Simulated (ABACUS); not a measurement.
## Geometry relaxation of MgO (part 3 of 3)

Continued. System: MgO (2 atoms in the cell). Method: Kohn-Sham DFT of a periodic cell, PBE, PseudoDojo NC SR 0.4.1 PBE standard, no spin polarisation (ABACUS 3.10.1); cutoff 1360.57 eV, 10×10×10 k-mesh, fermi-dirac of 0.05 eV. The structure derives from a Materials Project entry.

Geometry of the input (Å; fractional positions):
```
0.0000  2.0970  2.0970
2.0970  0.0000  2.0970
2.0970  2.0970  0.0000
Mg 0.0000  0.0000  0.0000
O  0.5000  0.5000  0.5000
```

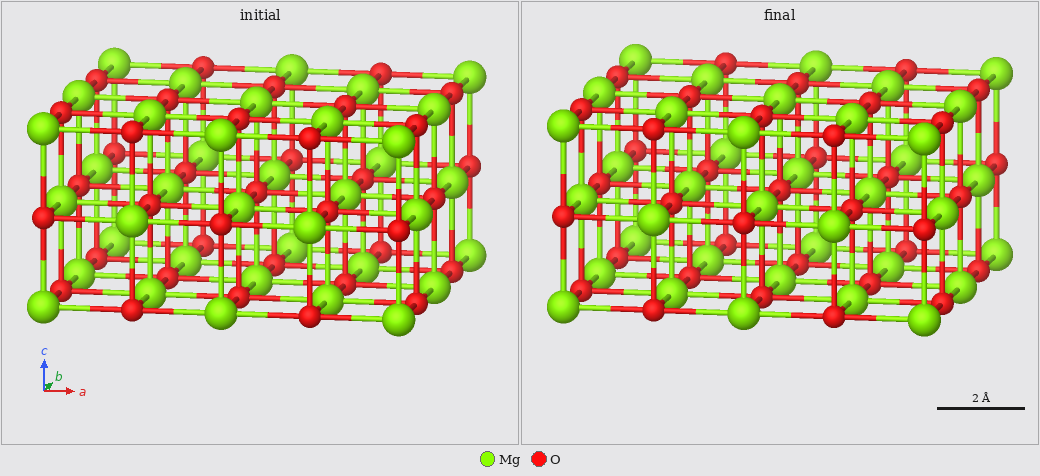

Fig. 1: Before (left) and after (right) the relaxation, at one scale (ball-and-stick view of the cell 4 times as large as that of the calculation, set on its symmetry axes, repeated 2 × 2 × 1, seen slightly off an axis). After 2 geometry steps the energy has fallen by 10.3 meV per atom. All forces vanish by symmetry, so only the cell relaxes. Pressure: 7.71 GPa at the start and 0.01 GPa at the end. No atom moves by more than 0.005 Å relative to the cell. The volume changes by +4.8 %, with a = b = c 4.194 → 4.261 Å (+1.6 %). Distances before and after: Mg1–O2 2.097 → 2.130 Å. The space group stays Fm-3m (No. 225). (Atoms are counted from 1 in the order of the input.)

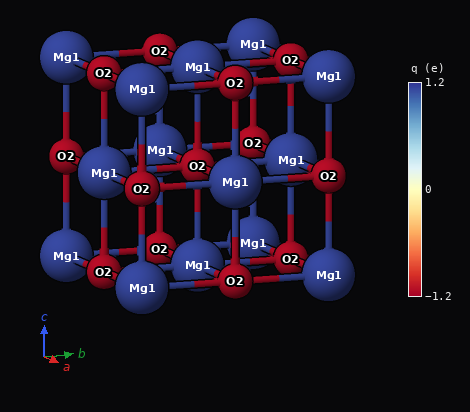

Fig. 2: Mulliken charges, as the colour of each atom (ball-and-stick view of the cell 4 times as large as that of the calculation, set on its symmetry axes, seen slightly off an axis; atoms are numbered from 1 in the order of the input). By element: Mg +1.13 and O −1.13 e.

The PBE cell relaxation behind this (2 atoms in its input) took 6.2 s (wall time) on 4 MPI ranks of AMD EPYC 9R45 (Zen 5). The host was shared with other jobs.
